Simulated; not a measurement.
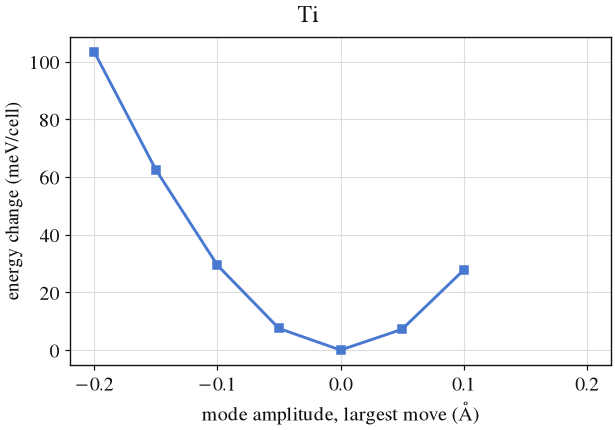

Plotted: energy change against mode amplitude for Ti, space group P6_3/mmc (No. 194).

The given structure:
```yaml
crystal:
  lattice:
    - [2.93846, 0.00000, 0.00000]
    - [-1.46923, 2.54478, 0.00000]
    - [0.00000, 0.00000, 4.65063]
  atoms:
    - { symbol: Ti, position: [0.33333, 0.66667, 0.25000] }
    - { symbol: Ti, position: [0.66667, 0.33333, 0.75000] }
```

Displacement pattern for amplitude 1 (x, y, z for each atom, in the order of the cell):
```
atom      x      y     z
 Ti1   0.71   0.71  0.00
 Ti2  -0.71  -0.71  0.00
```

Computed with an electronic-structure code: a normal mode of the cell frozen into a crystal at growing amplitude, by plane-wave density functional theory with PAW datasets, free energies less that of the undisturbed cell; scalar-relativistic. Level: PBE, no spin polarisation.

```
       setting                   value
   wave cutoff                  420 eV
        k mesh                24×24×14
   occupations                Gaussian
smearing width                 0.15 eV
       k shift  (0, 0, 0) (mesh steps)
         start                 relaxed
```

The points at mode amplitude 0.150 Å, 0.175 Å and 0.200 Å are left out of the plot. What values does the calculation give there?

```
mode amplitude, largest move (Å)  energy change (meV/cell)
                           0.150                      58.6
                           0.175                      76.8
                           0.200                      96.0
```

Timing: 10 of the runs behind this (PBE single point; inputs of 2 atoms) needed 17 to 30 s of wall time each (median 26 s), on 1 to 2 threads of Arm Neoverse V1 or Arm Neoverse V2. Launch command of the longest: `dft run input.yaml --threads 2 --pin off --max-ram 5120MiB --backend cpu --events-out ev --progress --plain --runs-dir out`. The hosts were shared with other jobs. The program was a development build.
